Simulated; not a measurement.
# Cd2Hg: what the electrons do

Space group I4/mmm. The cell comes from a database of computed structures, not from a measurement.

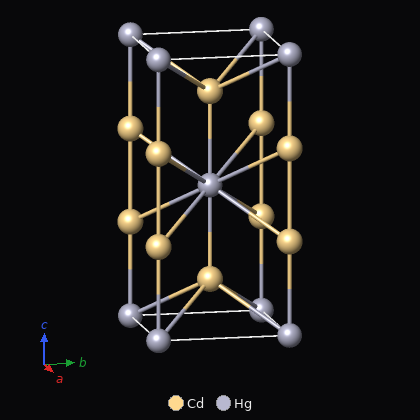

The conventional cell.

Input file:

```
crystal:
  lattice:
    - [4.0180484458, 0.0, 0.0]
    - [0.0, 4.0180484458, 0.0]
    - [-2.0090242229, -2.0090242229, 4.2908676825]
  atoms:
    - { symbol: Cd, position: [0.33421011, 0.33421011, 0.66842022] }
    - { symbol: Cd, position: [0.66578988, 0.66578988, 0.33157976] }
    - { symbol: Hg, position: [0.0, 0.0, 0.0] }
basis:
  ecutwfc: 420
  fft_grid_basis: typed
kpoints:
  mp_grid: { grid: [10, 10, 10] }
hamiltonian:
  xc: pbe
  pseudopotentials: { kind: paw }
scf:
  occupations: { method: gaussian, width: 0.05 }
output:
  forces: true
  stress: true
  eigenvalues: true
  bader: true
  write_density: true
  volumetric_format: npy
  elf: true
```

Launched as:

```sh
dft run input.yaml --threads 1 --pin off --max-ram 2560MiB --backend cpu --events-out ev --progress --plain --runs-dir out
```

The picture shows the conventional cell (a = 4.02 Å, b = 4.02 Å, c = 8.58 Å, α = 90.00°, β = 90.00°, γ = 90.00°).

Theory: DFT PBE, scalar-relativistic, plane waves, PAW.

Core electrons are frozen (PAW), so the maps are meaningful between the atoms, not at the nuclei.

## 1. Bonding charge

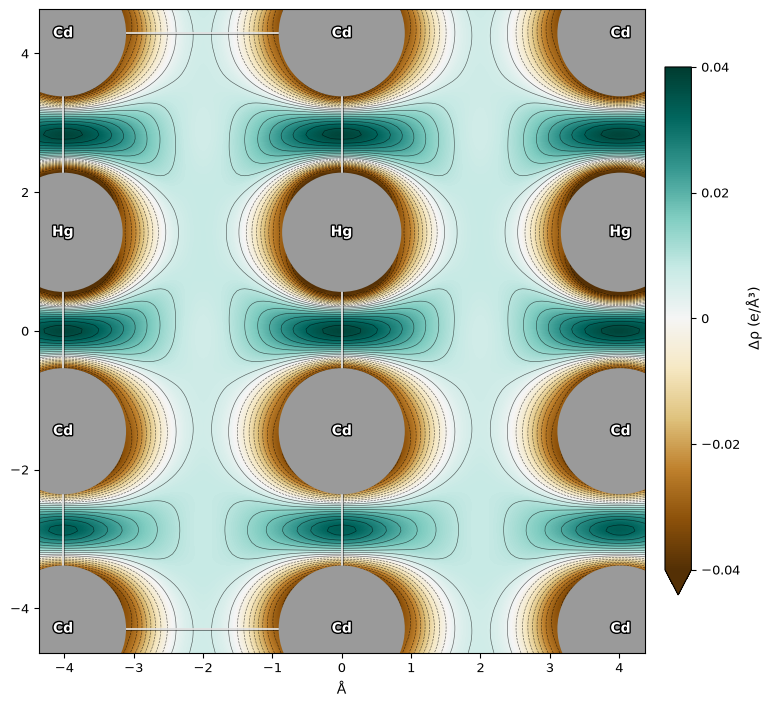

Bonding charge density, ρ(crystal) − Σ ρ(neutral atoms): a map on the (010) plane of the conventional cell, with grey discs over the atomic cores. Cores are masked to 0.9 Å (Cd) and 0.9 Å (Hg).

Describe the bonding charge.

Cd–Cd (2.85 Å): Δρ is +0.03 e/Å³ at the midpoint.
Cd–Hg (2.87 Å): Δρ is +0.04 e/Å³ at the midpoint.
Over the whole cell, outside the masked cores, the largest gain, 0.04 e/Å³, lies 1.4 Å from a mercury nucleus and 1.5 Å from a cadmium one, and the largest loss lies at the edge of the masked core of Hg.
The rearranged charge, half the integral of |Δρ|, is about 0.16 e an atom.
Bader charges: Cd +0.18 and Hg −0.37 e. Among metals such charges hang on how the charge between the atoms is shared out.

## 2. States by energy

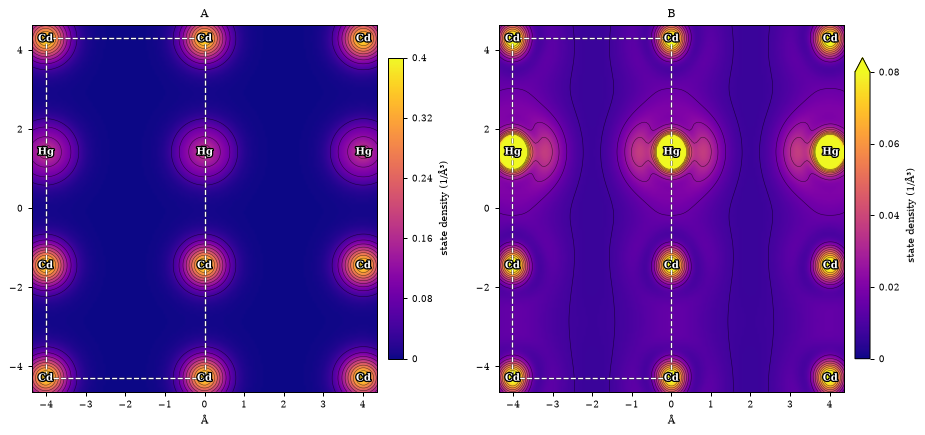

Cd2Hg: densities of the states in two energy windows, on the (100) plane of the conventional cell.

Match the panels to the energy ranges (zero at the Fermi level): −9.7 to −6.5 eV and −6.5 to −3.2 eV.

Panel A: −9.7 to −6.5 eV, the lower third of the occupied valence band, mainly Cd 4d (65 %) and Hg 5d (30 %).
Panel B: −6.5 to −3.2 eV, the middle third of the occupied valence band, mainly Cd 5s (45 %), Hg 6s (35 %) and Hg 5d (10 %).
The characters are Löwdin shares on a minimal set of atomic orbitals.

## 3. Change of volume

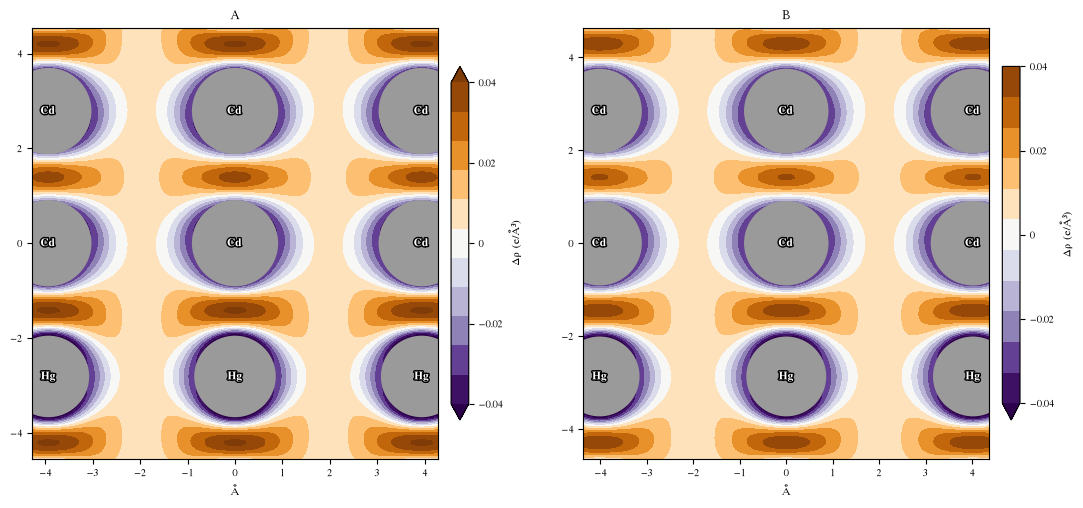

Cd2Hg: deformation density on the (100) plane of the conventional cell at two volumes, with the same fractional coordinates and one colour scale. Grey discs cover the cores. Panel A has 94 % of the volume of panel B.

What changes between the database cell and the scaled one?

From B to A, Cd–Cd goes from 2.85 to 2.79 Å, and Δρ at its midpoint from +0.03 to +0.04 e/Å³.
- From B to A, Cd–Hg goes from 2.87 to 2.81 Å, and Δρ at its midpoint from +0.038 to +0.042 e/Å³.
- The pressure is 1.9 GPa in B and 5.7 GPa in A.
- The rearranged charge is 0.16 e an atom in B and 0.17 e in A.

## 4. Moving an atom

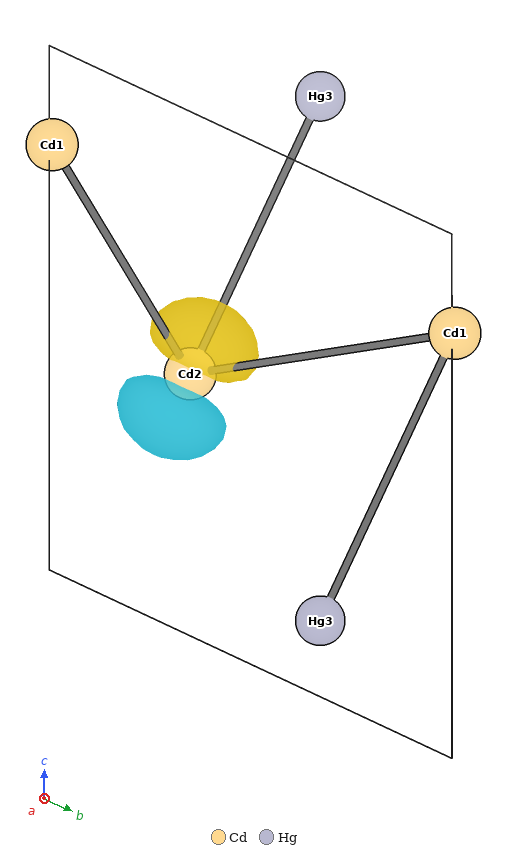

Cd2Hg: one atom of the 3-atom cell (and its periodic copies) was moved a little. Density after less density before, yellow at +1.5 and cyan at −1.5 e/Å³, seen along the a axis; cell a = 4.02 Å, b = 4.02 Å, c = 5.15 Å, α = 112.98°, β = 112.98°, γ = 90.00°. The lobes lie largely inside the PAW sphere, where the density is a smoothed one.

Which atom moved, and which way?

Cd2 moved towards the yellow lobe, up and to the right in the picture. In the run the shift was 0.10 Å along [1 1 2] in the axes of the cell drawn.

How much does the computed force on the atom change?

The force on it changes by 0.62 eV/Å along the move, against it: a stiffness of about 6.2 eV/Å² for this sublattice shift.

## 5. Putting it together

The two pressures give a mean stiffness −ΔP/Δln V of about 62 GPa over this range, with the atoms held at their fractional positions.

Run times: 31 s (base cell), 12 s (state densities), 29 s (scaled cell) and 40 s (moved atom), on 1 thread of Arm Neoverse V1, with other jobs on the host.
